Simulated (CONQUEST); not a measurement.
# ZrS₂: 7 runs along one coordinate

System: ZrS₂ (P-3m1, 6 atoms in the cell).
Method: Kohn-Sham DFT of a periodic cell, PBE, PseudoDojo NC PBE, no spin polarisation (CONQUEST 1.3).

The 7 runs differ only in the geometry, by an even scaling of the cell at fixed fractional positions. The structure derives from a Materials Project entry.

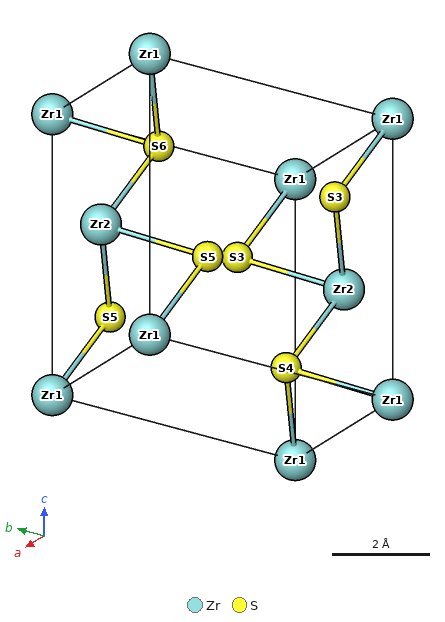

Figure 1. The structure of run 4 (ball-and-stick view of the cell of the calculation, seen at an oblique angle; atoms are numbered from 1 in the order of the input).

### Input of run 4
```
IO.Title ZrS2
IO.Coordinates coords.dat
IO.FractionalAtomicCoords T
IO.Iprint 2
IO.Iprint_init 1
General.NumberOfSpecies 2
General.PseudopotentialType hamann
AtomMove.TypeOfRun static
AtomMove.FullStress T
Grid.PointsAlongX 36
Grid.PointsAlongY 60
Grid.PointsAlongZ 60
DM.SolutionMethod diagon
Diag.MPMesh T
Diag.GammaCentred T
Diag.MPMeshX 7
Diag.MPMeshY 5
Diag.MPMeshZ 4
Diag.kT 0.00183747
minE.SCTolerance 1e-6
SC.MaxIters 100
IO.AtomChargeOutput T
%block ChemicalSpeciesLabel
1 91.220 Zr
2 32.070 S
%endblock
```

Command:
```bash
OMP_NUM_THREADS=1 Conquest
```

Lattice vectors (Å) and fractional positions of run 4:
```
   3.691383    0.000000    0.000000
   0.000000    6.041077    0.000000
   0.000000    0.000000    6.393662
Zr  0.000000  0.000000  0.000000
Zr  0.500000  0.000000  0.500000
S   0.000000  0.237910  0.666667
S   0.500000  0.237910  0.166667
S   0.000000  0.762090  0.333333
S   0.500000  0.762090  0.833333
```

Run 5 has the same physical settings and fractional positions; its lattice vectors (Å) are:
```
   3.715830    0.000000    0.000000
   0.000000    6.081085    0.000000
   0.000000    0.000000    6.436005
```

### Results, with one run withheld

| run | volume per atom (Å³) | free energy per atom, from the lowest run given (meV) | pressure (GPa) | gap on the mesh (eV) |
| --- | --- | --- | --- | --- |
| 1 | 22.337 | 41.21 | 8.27 | 0.90 |
| 2 | 22.813 | 20.51 | 5.73 | 0.90 |
| 3 | 23.288 | 6.96 | 3.41 | 0.90 |
| 4 | 23.763 | 0.00 | 1.30 | 0.89 |
| 5 | 24.238 | ? | ? | ? |
| 6 | 24.714 | 2.90 | −2.21 | 0.89 |
| 7 | 25.189 | 11.75 | −3.72 | 0.88 |

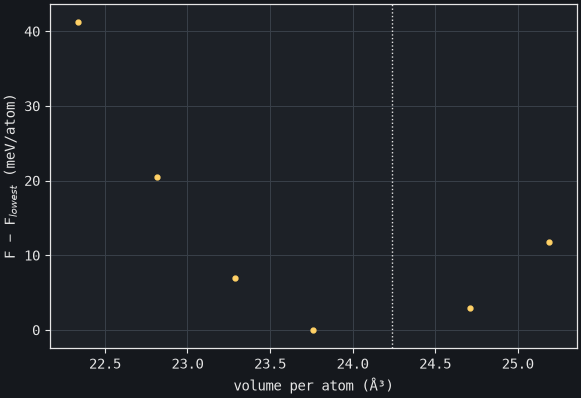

Figure 2. Free energy per atom of the runs given; the dotted line marks run 5.

Fit the runs given and predict run 5.

A cubic polynomial in V^(−2/3) (the Birch–Murnaghan form), fitted to the 6 runs given, misses them by at most 0.04 meV per atom. With x = V^(−2/3) − 0.12137 Å⁻², it reads F = 1.0961 + 3322.3 x + 1.0974e+06 x² + 1.065e+06 x³ (meV per atom). At run 5 it gives −1.20 meV per atom, and the run itself gives −1.09. The slope of the fit gives a pressure −dF/dV of −0.52 GPa there, and the run prints −0.56 GPa. The fit has its minimum at 24.101 Å³ per atom, where V d²F/dV² gives 92.7 GPa. Cell shape and fractional positions are held, so this is the stiffness under even scaling; the relaxed bulk modulus wasn't computed and can be far lower in a crystal of layers, chains or molecules like this one.

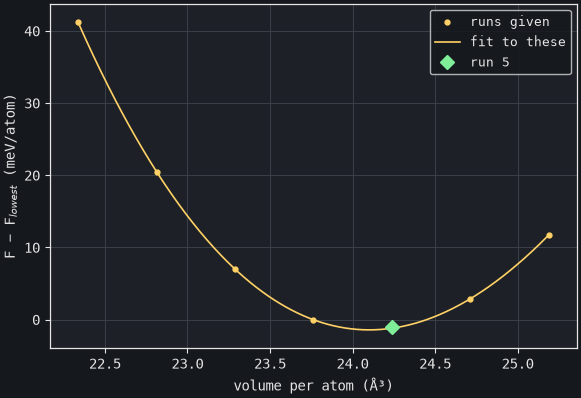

Figure 3. The fit and the withheld run.

### Some lines of the output (run 5)
```
[...]
          DFT Total Energy                 :      -145.565172085009948 Ha
          Free Energy (E-TS)               :      -145.578334907593643 Ha
          DFT Total Energy                 :      -145.571627219574225 Ha
          Free Energy (E-TS)               :      -145.576913585689397 Ha
          DFT Total Energy                 :      -145.576879363785707 Ha
          Free Energy (E-TS)               :      -145.576904297028761 Ha
          DFT Total Energy                 :      -145.576902592688384 Ha
          Free Energy (E-TS)               :      -145.576903895558672 Ha
          DFT Total Energy                 :      -145.576903573993491 Ha
          Free Energy (E-TS)               :      -145.576903892692656 Ha
          DFT Total Energy                 :      -145.576903622777479 Ha
      | Free Energy as E-TS      =      -145.576903892692656 Ha
      |* DFT total energy        =      -145.576903622777479 Ha
    force: Average pressure:     -0.55695527 GPa
```

Notes: Points of doubt noted for this run: small atomic basis. With a small basis of atomic orbitals these values can differ much from converged plane-wave results.

Time and hardware: 7 timed runs behind this (PBE equation of state) needed 53 to 72 s of wall time each (median 58 s), on one thread of Intel Xeon Platinum 8488C (Sapphire Rapids). The hosts were shared with other jobs.
